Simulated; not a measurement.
Consider this structure.

```
CELL_PARAMETERS angstrom
5.38800 0.00000 0.00000
0.00000 5.38800 0.00000
0.00000 0.00000 5.38800
ATOMIC_POSITIONS crystal
Cd 0.00000 0.00000 0.00000
F 0.25000 0.75000 0.75000
F 0.25000 0.25000 0.75000
Cd 0.00000 0.50000 0.50000
F 0.25000 0.25000 0.25000
F 0.25000 0.75000 0.25000
Cd 0.50000 0.00000 0.50000
F 0.75000 0.75000 0.25000
F 0.75000 0.25000 0.25000
Cd 0.50000 0.50000 0.00000
F 0.75000 0.25000 0.75000
F 0.75000 0.75000 0.75000
```

> What would you see if this were drawn?

The formula is CdF2. Its lattice is face-centred cubic, its space group Fm-3m (No. 225). The structure type is fluorite (CaF₂ type). With Z = 4, the cell contains 4 Cd, 8 F. Cd bonds to eight F in a cubic arrangement at 2.33 Å. Each F has four Cd in a tetrahedral arrangement at 2.33 Å. The bonds build a three-dimensional framework.

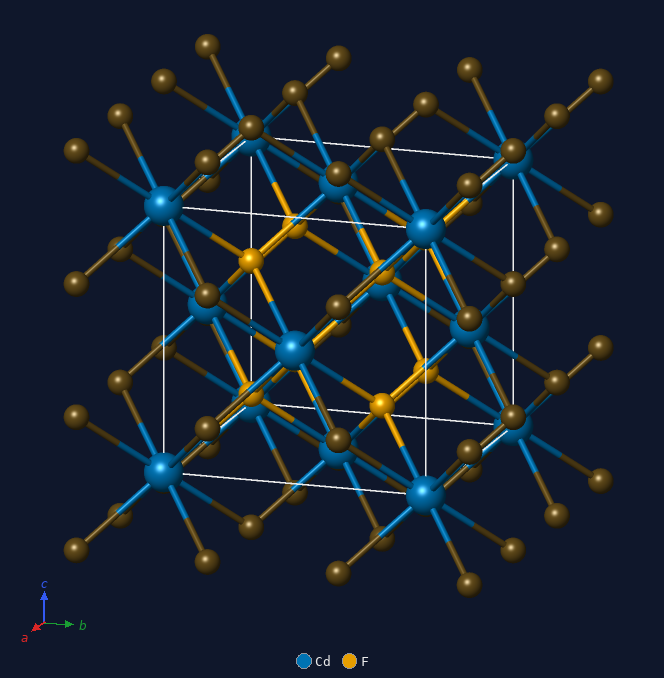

Ball-and-stick drawing of the structure, looking slightly off an axis. The lines enclose the conventional unit cell; boundary atoms appear with their images. Outside the box, the atoms bonded to those within are drawn, in fainter colours.

It goes back to a structure as deposited in the Crystallography Open Database. Earlier steps of the study may have refined or changed the cell and positions. It was the input of a calculation with the program.

Timing: a run of the PBEsol single point behind this (3 atoms in its input) needed 1.8 s of wall time on one thread of Arm Neoverse N1, with a peak memory of 0.34 GiB. Command: `dft run input.yaml --threads 1 --pin off --max-ram 1228MiB --backend cpu --events-out ev --progress --plain --runs-dir out`. The host was shared, so the time is rough. The program was a development build.
